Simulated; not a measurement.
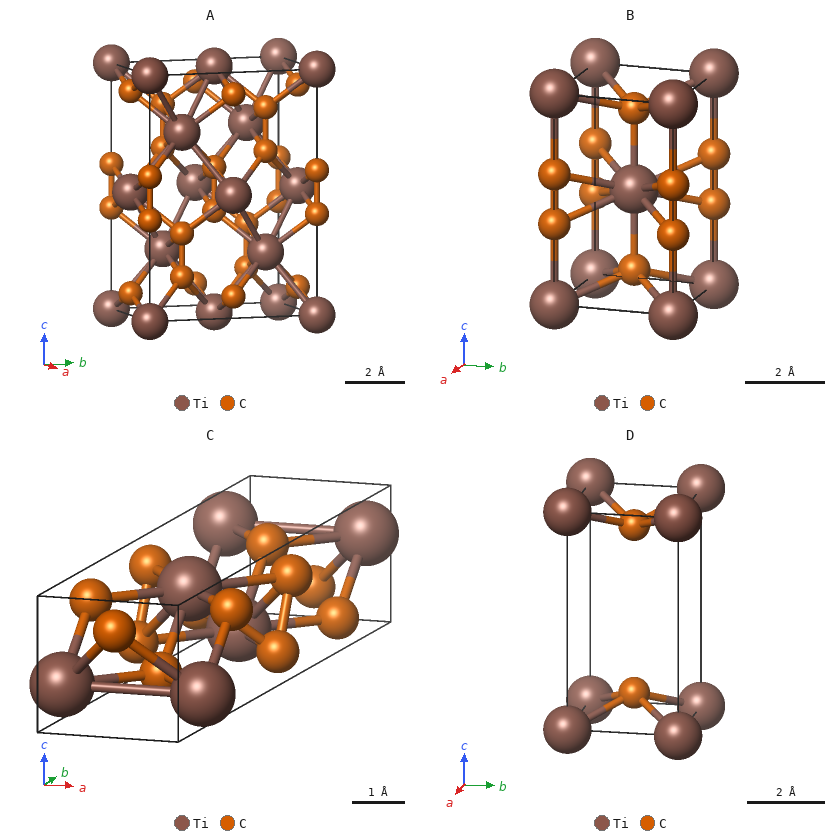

Four structures of TiC$_{2}$, each relaxed to rest (conventional cells in solid outline, small ones repeated, each panel with its own scale). Method: DFT PBE, scalar-relativistic, plane waves, PAW, without spin polarisation.

Name the structure in each panel.

Answer. A: 24 atoms a cell on a face-centred orthorhombic lattice, Fddd; B: 6 atoms a cell on a body-centred tetragonal lattice, I4/mmm; C: 12 atoms a cell on a base-centred orthorhombic lattice, Cmcm; D: 3 atoms a cell on a primitive tetragonal lattice, P4/mmm.

Rank them by energy, lowest first.

Answer. B, then C (+61 meV/atom), A (+270 meV/atom) and D (+516 meV/atom), energies at zero smearing.

Collect the results in a table.

Answer.
| panel | structure | E − E(lowest) (meV/atom) | volume (Å³/atom) | gap (eV) |
| --- | --- | --- | --- | --- |
| B | I4/mmm | 0 | 9.6 | metal |
| C | Cmcm | 61 | 8.2 | metal |
| A | Fddd | 270 | 8.8 | metal |
| D | P4/mmm | 516 | 17.5 | metal |

Some of these may be structure types tried for this composition rather than known phases, and the most stable form need not be among them. Gaps are taken on the k-mesh, the band path or extra points of each run.

Timing: 4 timed runs behind this (PBE cell relaxation; inputs of 3 to 6 atoms) took 34 s to 2.7 min of wall time each, on one thread of various Arm Neoverse and Intel Xeon processors. Launch command: `dft run input.yaml --threads 1 --pin off --max-ram 2560MiB --backend cpu --events-out ev --progress --plain --runs-dir out`. The hosts were shared with other jobs. The program was a development build.
